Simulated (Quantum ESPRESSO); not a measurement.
## A series of single points on NbRu3

System: NbRu3 (4 atoms in the cell).
Method: Kohn-Sham DFT of a periodic cell, PBE, SSSP 1.3 efficiency PBE, no spin polarisation (Quantum ESPRESSO 7.5).

The 7 runs differ only in the geometry, by an even scaling of the cell at fixed fractional positions. The structure derives from a Materials Project entry.

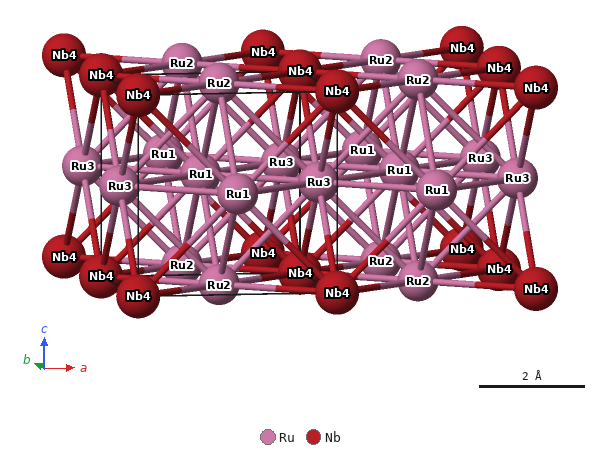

Figure 1. The structure of run 4 (ball-and-stick view of the cell of the calculation, repeated 2 × 2 × 1, seen at an oblique angle; atoms are numbered from 1 in the order of the input).

### Input of run 4
```
&CONTROL
  calculation = 'scf'
  prefix = 'pwscf'
  outdir = './tmp'
  pseudo_dir = './pseudo'
  tprnfor = .true.
  tstress = .true.
  disk_io = 'low'
/
&SYSTEM
  ibrav = 0
  nat = 4
  ntyp = 2
  ecutwfc = 60
  ecutrho = 440
  nbnd = 41
  occupations = 'smearing'
  smearing = 'fd'
  degauss = 0.00367493
/
&ELECTRONS
  conv_thr = 8d-10
  electron_maxstep = 120
  mixing_beta = 0.5
/
ATOMIC_SPECIES
Ru   101.0700 Ru_ONCV_PBE-1.0.oncvpsp.upf
Nb    92.9064 Nb.pbe-spn-kjpaw_psl.0.3.0.UPF
CELL_PARAMETERS angstrom
   3.8851109900    0.0000000000    0.0000000000
   0.0000000000    3.8851109900    0.0000000000
   0.0000000000    0.0000000000    3.8851109900
ATOMIC_POSITIONS crystal
Ru     0.5000000000    0.0000000000    0.5000000000
Ru     0.5000000000    0.5000000000    0.0000000000
Ru     0.0000000000    0.5000000000    0.5000000000
Nb     0.0000000000    0.0000000000    0.0000000000
K_POINTS automatic
7 7 7 0 0 0
```

### File pp_density.in of run 4
```
&INPUTPP
  prefix = 'pwscf'
  outdir = './tmp'
  filplot = 'density.dat'
  plot_num = 0
/
&PLOT
  nfile = 1
  filepp(1) = 'density.dat'
  iflag = 3
  output_format = 6
  fileout = 'density.cube'
/
```

### File pp_potential.in of run 4
```
&INPUTPP
  prefix = 'pwscf'
  outdir = './tmp'
  filplot = 'potential.dat'
  plot_num = 11
/
&PLOT
  nfile = 1
  filepp(1) = 'potential.dat'
  iflag = 3
  output_format = 6
  fileout = 'potential.cube'
/
```

Command:
```bash
OMP_NUM_THREADS=1 pw.x -in pw.in > pw.out
OMP_NUM_THREADS=1 pp.x -in pp_density.in > pp_density.out
OMP_NUM_THREADS=1 pp.x -in pp_potential.in > pp_potential.out
```

Run 5 has the same physical settings and fractional positions; its lattice vectors (Å) are:
```
   3.910841    0.000000    0.000000
   0.000000    3.910841    0.000000
   0.000000    0.000000    3.910841
```

### Results, with one run withheld

```tsv
run	volume per atom (Å³)	free energy per atom, from the lowest run given (meV)	pressure (GPa)
1	13.781	61.14	21.29
2	14.074	28.59	14.04
3	14.367	8.67	7.53
4	14.661	0.00	1.70
5	14.954	?	?
6	15.247	12.04	−8.21
7	15.540	30.69	−12.40
```

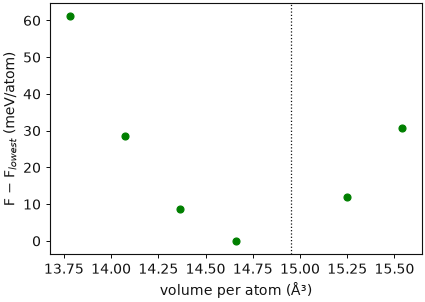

Figure 2. Free energy per atom of the runs given; the dotted line marks run 5.

What should run 5 give?

A cubic polynomial in V^(−2/3) (the Birch–Murnaghan form), fitted to the 6 runs given, misses them by at most 0.01 meV per atom. With x = V^(−2/3) − 0.16748 Å⁻², it reads F = 1.1205 + 2609.6 x + 1.0113e+06 x² + 1.6497e+06 x³ (meV per atom). At run 5 it gives 1.50 meV per atom, and the run itself gives 1.48. The slope of the fit gives a pressure −dF/dV of −3.38 GPa there, and the run prints −3.53 GPa. The two needn't agree exactly: the fit is approximate, and the printed stress carries an error of its own. The fit has its minimum at 14.761 Å³ per atom, where V d²F/dV² gives 268 GPa: the bulk modulus at this level, since symmetry fixes the shape and the positions.

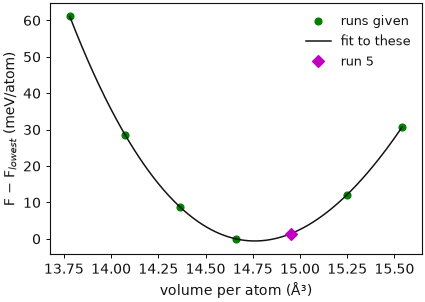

Figure 3. The fit and the withheld run.

### Some lines of the output (run 5)
```
[...]
     total energy              =    -898.78773981 Ry
     total energy              =    -899.90487428 Ry
     total energy              =    -899.92998988 Ry
     total energy              =    -899.94148371 Ry
     total energy              =    -899.94208540 Ry
     total energy              =    -899.94208313 Ry
     total energy              =    -899.94209816 Ry
     total energy              =    -899.94209826 Ry
     total energy              =    -899.94209828 Ry
     the Fermi energy is    21.4626 ev
!    total energy              =    -899.94209830 Ry
     The total energy is F=E-TS. E is the sum of the following terms:
     Computing stress (Cartesian axis) and pressure
          total   stress  (Ry/bohr**3)                   (kbar)     P=      -35.32
```

Run times: 7 timed runs behind this (PBE single point; inputs of 4 atoms) needed 40 to 46 s of wall time each (median 45 s), on one thread of Arm Neoverse V2. The hosts were shared with other jobs, which can slow a run.
